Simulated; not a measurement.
Given this structure:

```yaml
crystal:
  lattice:
    - [4.08784, -0.18911, -0.00617]
    - [-2.20770, 3.62741, -0.09542]
    - [-0.01020, -0.18793, 6.74859]
  atoms:
    - { symbol: Si, position: [0.63349, 0.36646, 0.88131] }
    - { symbol: Si, position: [0.26702, 0.63349, 0.37230] }
    - { symbol: Ge, position: [0.60967, 0.33100, 0.50312] }
    - { symbol: Ge, position: [0.31353, 0.66134, 0.99326] }
```

**Say what kind of structure these coordinates give.**

The material is SiGe. All rotations and mirrors are lost; the group is P1. It is a distorted form of a primitive hexagonal structure, space group P6_3mc (No. 186) within 0.60 Å: wurtzite. It has 4 atoms to the cell (2 Si, 2 Ge). The neighbours of Si are four Ge in a distorted tetrahedral arrangement at 2.37 to 2.66 Å. About every Ge there are four Si in a distorted tetrahedral arrangement at 2.37 to 2.66 Å. The bonds build a three-dimensional framework.

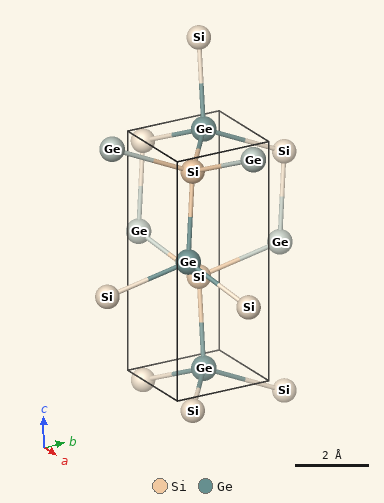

Shown here is a ball-and-stick view of the crystal, taken slightly off an axis. The unit cell is drawn as a box. Atoms just outside the outline that bond to atoms inside are added, in fainter colours.

It goes back to a structure listed in the Materials Project. The cell was then strained or its atoms displaced on purpose. The program was used for an electronic-structure calculation on it.

At this level of theory the run's own cell isn't at rest (stretched, at -7 GPa and force components up to 1.3 eV/Å), so its distances can differ from those at equilibrium, the more so the softer the solid.

Time and hardware: the PBEsol single point behind this (4 atoms in its input) took 43 s (wall time) on 2 threads of Intel Xeon Platinum 8259CL (Skylake/Cascade Lake), with a peak memory of 1 GiB. Command: `dft run input.yaml --threads 2 --pin off --max-ram 5120MiB --backend cpu --events-out ev --progress --plain --runs-dir out`. The host was shared, and the program was a development build.
